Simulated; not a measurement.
Consider Sn.

```cif
data_structure
_symmetry_space_group_name_H-M 'P 1'
_symmetry_Int_Tables_number 1
_cell_length_a 8.9986
_cell_length_b 8.9986
_cell_length_c 7.3653
_cell_angle_alpha 90.000
_cell_angle_beta 127.653
_cell_angle_gamma 90.000
_cell_volume 472.19
loop_
_atom_site_label
_atom_site_type_symbol
_atom_site_fract_x
_atom_site_fract_y
_atom_site_fract_z
_atom_site_occupancy
Sn1 Sn 0.99588 0.50000 0.00990 1
Sn2 Sn 0.49588 0.00000 0.00990 1
Sn3 Sn 0.75000 0.25000 0.00000 1
Sn4 Sn 0.25000 0.75000 0.00000 1
Sn5 Sn 0.75000 0.75000 0.00000 1
Sn6 Sn 0.25000 0.25000 0.00000 1
Sn7 Sn 0.50000 0.00000 0.50000 1
Sn8 Sn 0.00000 0.50000 0.50000 1
Sn9 Sn 0.50000 0.50000 0.00000 1
Sn10 Sn 0.00000 0.00000 0.00000 1
Sn11 Sn 0.75000 0.25000 0.50000 1
Sn12 Sn 0.25000 0.75000 0.50000 1
Sn13 Sn 0.75000 0.75000 0.50000 1
Sn14 Sn 0.25000 0.25000 0.50000 1
Sn15 Sn 0.50000 0.50000 0.50000 1
Sn16 Sn 0.00000 0.00000 0.50000 1
```

Space group Cm; changed on purpose from its base cell (atom 1 (Sn) moved -0.100 A along Cartesian [1 1 1]); computed pressure about −4 GPa in this cell.

Method: DFT PBEsol, scalar-relativistic, plane waves, PAW.

Question: What can the converged valence pseudo-density and electron localisation function tell about the bonding?

Answer: Sn–Sn (3.18 Å): ρ at the midpoint is about 0.19 e/Å³; the ELF is about 0.40 at the midpoint.

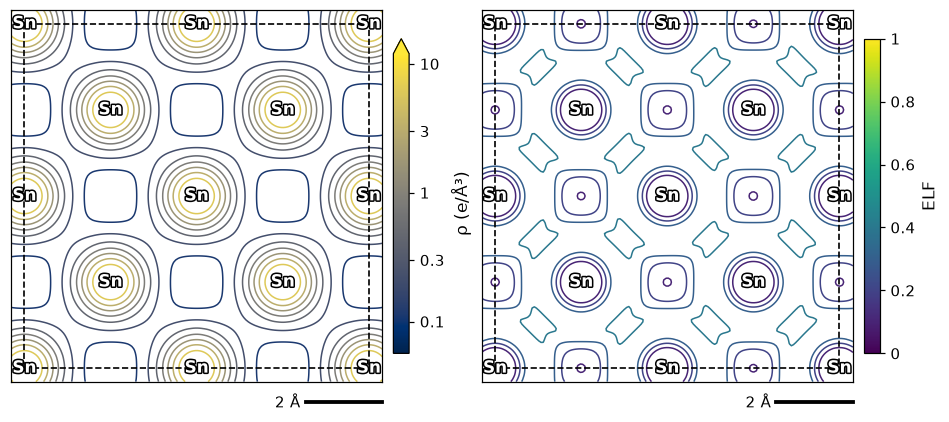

Computed valence pseudo-density and electron localisation function on the (001) plane of the conventional cell, in this order. 

Time and hardware: the PBEsol single point behind this (8 atoms in its input) took 3.8 min on 2 threads of Arm Neoverse V2, with a peak memory of 2.7 GiB. The command was `dft run input.yaml --threads 2 --pin off --max-ram 5120MiB --backend cpu --events-out ev --progress --plain --runs-dir out`. The host was shared, and the program was a development build.
